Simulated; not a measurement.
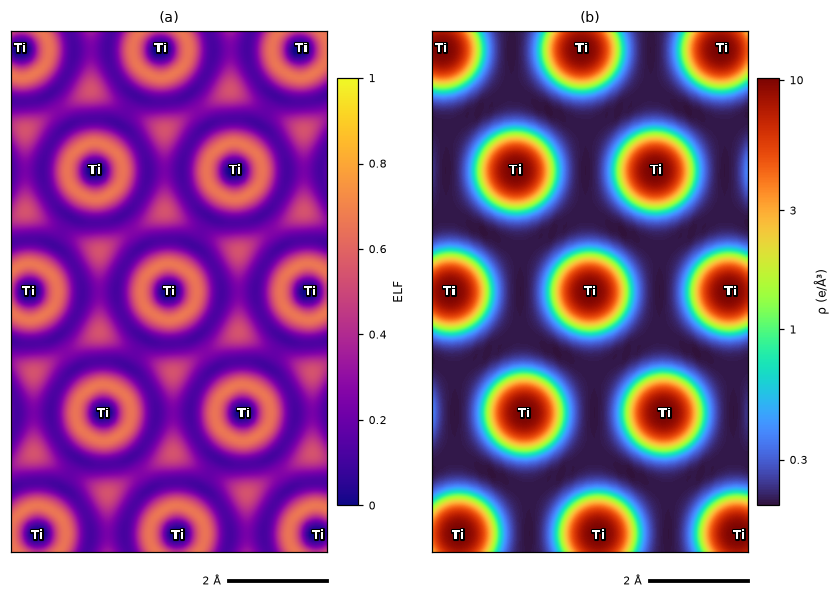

Ti. (a) electron localisation function; (b) valence pseudo-density on the (111) plane of the conventional cell.

Space group Fmmm; changed on purpose from its base cell (strain -0.0300 x Voigt [1, -1, 0, 0, 0, 0], atoms carried along); computed pressure about 4 GPa in this cell; computed without spin polarisation.

Computed with DFT r2SCAN, scalar-relativistic, plane waves, PAW.

> Describe what can be read from this map.

The section cuts through Ti sites. Ti–Ti (2.83 Å): ρ at the midpoint is about 0.2 e/Å³; the ELF is about 0.20 at the midpoint: no localised pair shows between them. Ti–Ti (2.87 Å): ρ is about 0.2 e/Å³ halfway; the ELF is about 0.25 at the midpoint: no shared electron pair shows on this line. Ti–Ti (2.91 Å): the density is about 0.2 e/Å³ at the midpoint; the ELF is about 0.25 at the midpoint: no shared electron pair shows on this line. Between the atoms the lowest density in this plane is 0.2 e/Å³. The features right at Ti lie inside the PAW spheres, where the map follows smoothed inner orbitals and isn't to be read closely.

Cost: the r2SCAN single point behind this took 72 s on one thread of Intel Xeon at 2.5 GHz (Skylake/Cascade Lake), with a peak memory of 0.6 GiB. Command: `dft run input.yaml --threads 1 --pin off --max-ram 2560MiB --backend cpu --events-out ev --progress --plain --runs-dir out`. The host was shared with other jobs. The program was a development build.
